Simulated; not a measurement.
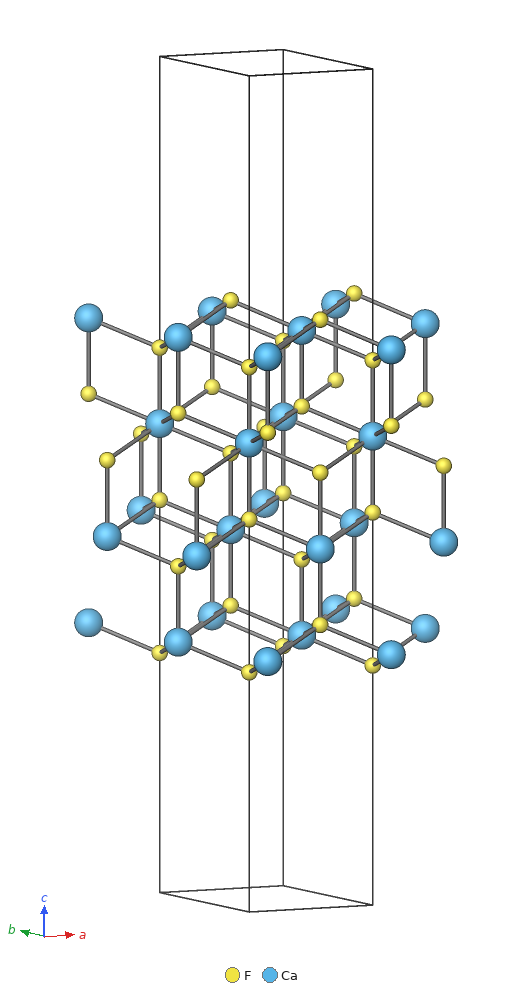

This ball-and-stick model is shown from the side at a slight tilt. The frame is the simulation cell; atoms at its boundary are shown with their periodic copies. Bonds that leave the box are completed with the atoms at their other ends.

CaF₂, a = 3.90 Å, b = 3.90 Å, c = 26.14 Å, α = 90.00°, β = 90.00°, γ = 120.00°.

All computed values are from DFT PBE, scalar-relativistic, plane waves, PAW. Settings: E_cut = 420 eV, a 9×9×1 k-point grid, Gaussian smearing of 0.05 eV, no spin polarisation.

### Is the electronic structure metallic or gapped?

An insulator at this level, with a gap of 6.66 eV on the k-mesh (the true edges may lie between mesh points, so the gap can be somewhat smaller).

Provenance: a structure based on an entry of the Crystallography Open Database, from which, or from its relaxed cell, a slab was cut. The atoms were relaxed in a fixed cell with DFT PBE, scalar-relativistic, plane waves, PAW.

Run time: the PBE relaxation behind this (12 atoms in its input) took 57 s of wall time on one thread of virtual AMD Turin (Zen 5), with a peak memory of 0.61 GiB. The host was shared with other jobs. The program was a development build.
